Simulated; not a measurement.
LiB: several calculations on one system

### Vibrations

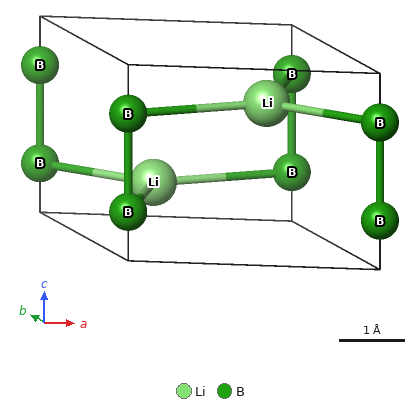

Lattice vibrations of a crystal of LiB at 0.98 times its rest volume, space group P6₃/mmc (No. 194), at the zone centre. Style: ball-and-stick. Shown: the cell of the calculation, slightly off an axis.

These are results of DFT PBEsol, scalar-relativistic, plane waves, PAW, not measurements. Set-up: plane-wave cutoff 420 eV; k-point mesh 12 × 12 × 14; occupations fermi dirac; smearing width 0.15 eV; no spin polarisation.

The frequencies depend somewhat on the k-mesh and the smearing.

Which optical modes does it have, at what frequencies, and is it stable there?

The calculation's cell holds 4 atoms, so there are 9 optical modes, in 6 levels. The optical modes span A₂u + 2B₁g + 2E₂g + E₁u. One level is unstable (imaginary frequency).

```json
{"level": "1", "symmetry": "A₂u", "frequency (cm⁻¹)": "107i", "activity": "infrared-active"}
{"level": "2", "symmetry": "B₁g", "frequency (cm⁻¹)": "261", "activity": "silent"}
{"level": "3", "symmetry": "E₂g", "frequency (cm⁻¹)": "339", "activity": "Raman-active"}
{"level": "4", "symmetry": "E₁u", "frequency (cm⁻¹)": "422", "activity": "infrared-active"}
{"level": "5", "symmetry": "E₂g", "frequency (cm⁻¹)": "563", "activity": "Raman-active"}
{"level": "6", "symmetry": "B₁g", "frequency (cm⁻¹)": "1424", "activity": "silent"}
```

The crystal is a metal, so free carriers screen the infrared response.

The modes drawn as arrows (one member of each degenerate set):

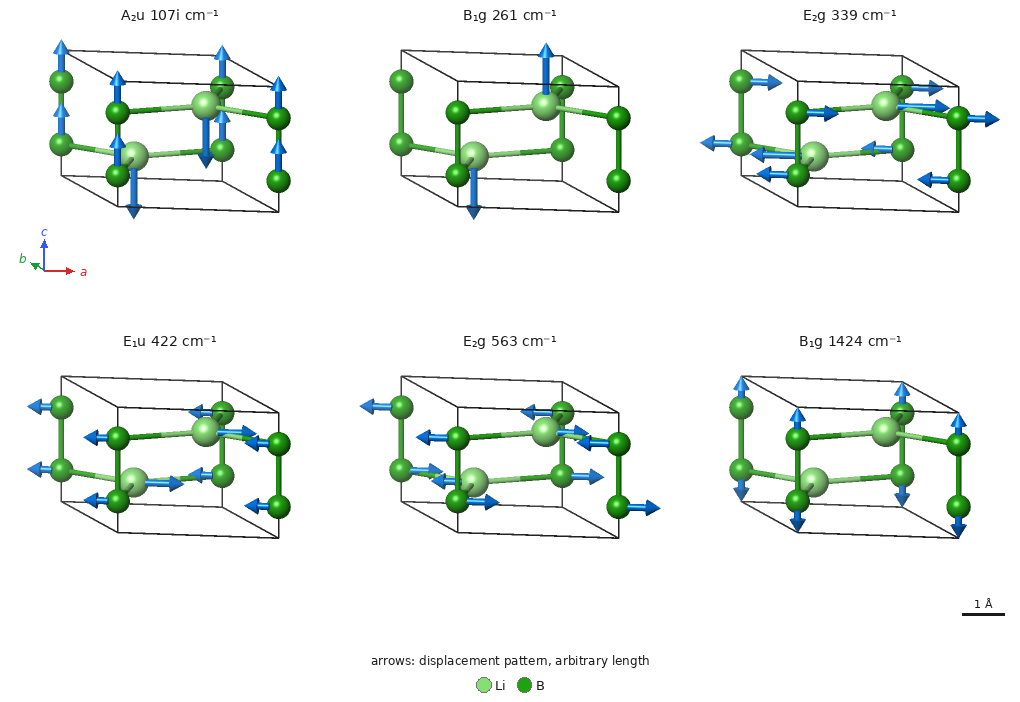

### Vibrations

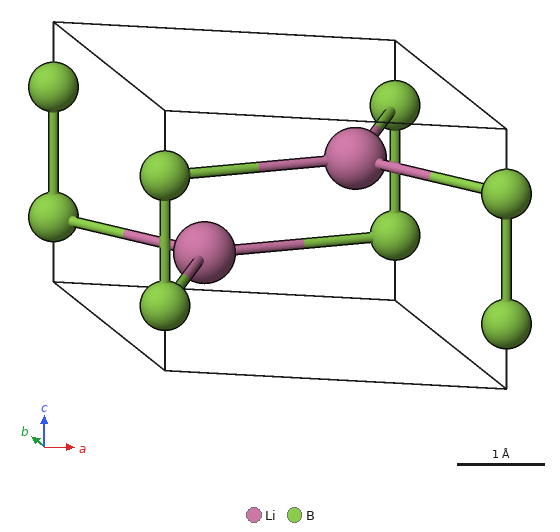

Phonons of crystalline LiB at 1.02 times its rest volume, space group P6₃/mmc (No. 194), at the zone centre. Style: ball-and-stick. Shown: the cell of the calculation, slightly off an axis.

Theory: DFT PBEsol, scalar-relativistic, plane waves, PAW. (plane-wave cutoff 420 eV; k-point mesh 12 × 12 × 14; occupations fermi dirac; smearing width 0.15 eV; no spin polarisation)

The frequencies depend somewhat on the k-mesh and the smearing.

Question: Which optical modes does it have, at what frequencies, and is it stable there?

Answer: The calculation's cell holds 4 atoms, so there are 9 optical modes, in 6 levels. The optical modes span A₂u + 2B₁g + 2E₂g + E₁u. One level is unstable (imaginary frequency).

```
level  symmetry  frequency (cm⁻¹)         activity
    1       A₂u              101i  infrared-active
    2       B₁g               250           silent
    3       E₂g               330     Raman-active
    4       E₁u               391  infrared-active
    5       E₂g               543     Raman-active
    6       B₁g              1393           silent
```

The crystal is a metal, so free carriers screen the infrared response.

The modes drawn as arrows (one member of each degenerate set):

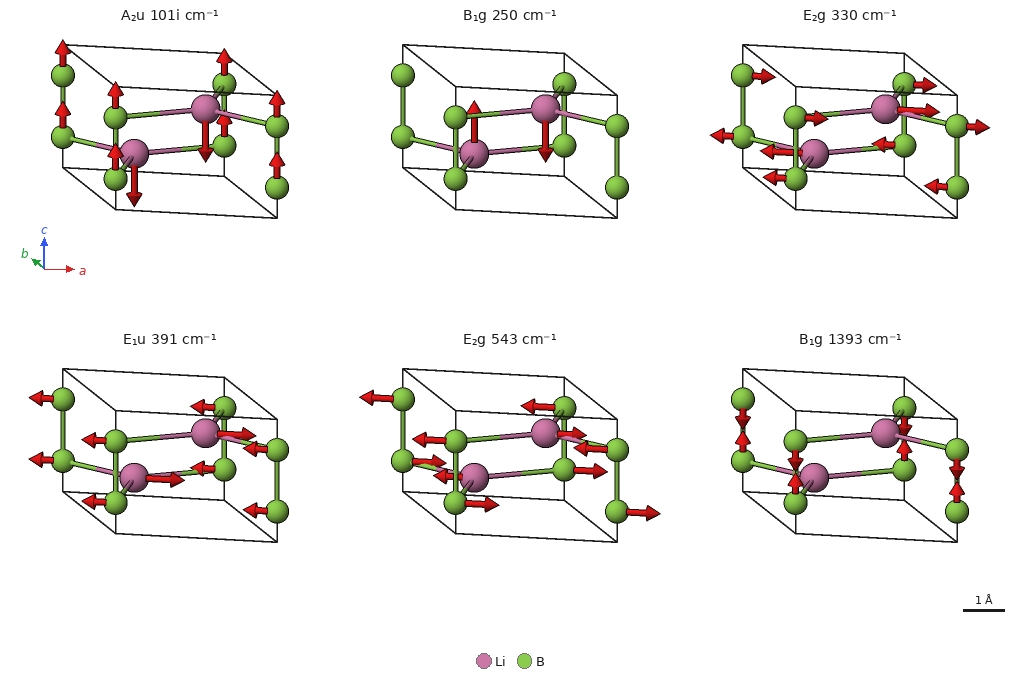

### One mode

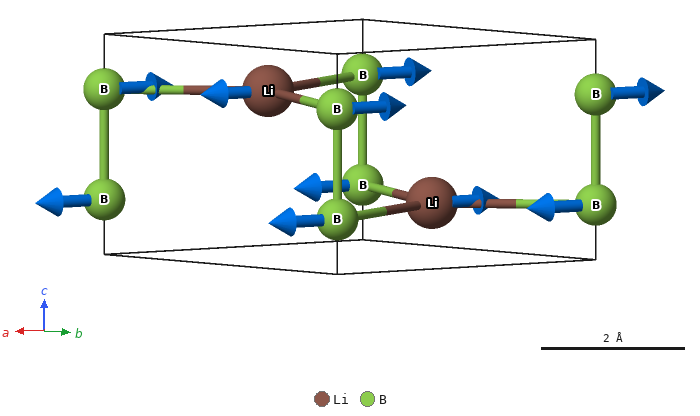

One vibrational mode of a crystal of LiB at the zone centre. Displacements are drawn as blue arrows; their common scale and sign are arbitrary. The picture is a ball-and-stick view of the cell of the calculation, seen from a free direction.

All numbers below come from an electronic-structure code, DFT PBEsol, scalar-relativistic, plane waves, PAW. Set-up: plane-wave cutoff 420 eV; k-point mesh 12 × 12 × 14; occupations fermi dirac; smearing width 0.15 eV; no spin polarisation.

The frequencies depend somewhat on the k-mesh and the smearing.

Question: What mode is this, and where does it lie in the spectrum?

Answer: This is the E₂g mode (doubly degenerate; one member of the set is drawn) at 553 cm⁻¹, optical level 5 of 6, counted from below (1 lower level is imaginary, so the structure is unstable), Raman-active by symmetry. All motion is along a; atoms of one kind move against one another, with no net shift of any sublattice; the kinetic energy is shared as B 65 %, Li 35 %.

Run times: 3 timed runs behind this (PBEsol phonon) took 35 to 37 s of wall time each, on one thread of Intel Xeon Platinum 8488C (Sapphire Rapids). Launch command: `dft run input.yaml --threads 1 --pin off --max-ram 3072MiB --backend cpu --events-out ev --progress --plain --runs-dir out`. The hosts were shared with other jobs. The program was a development build.
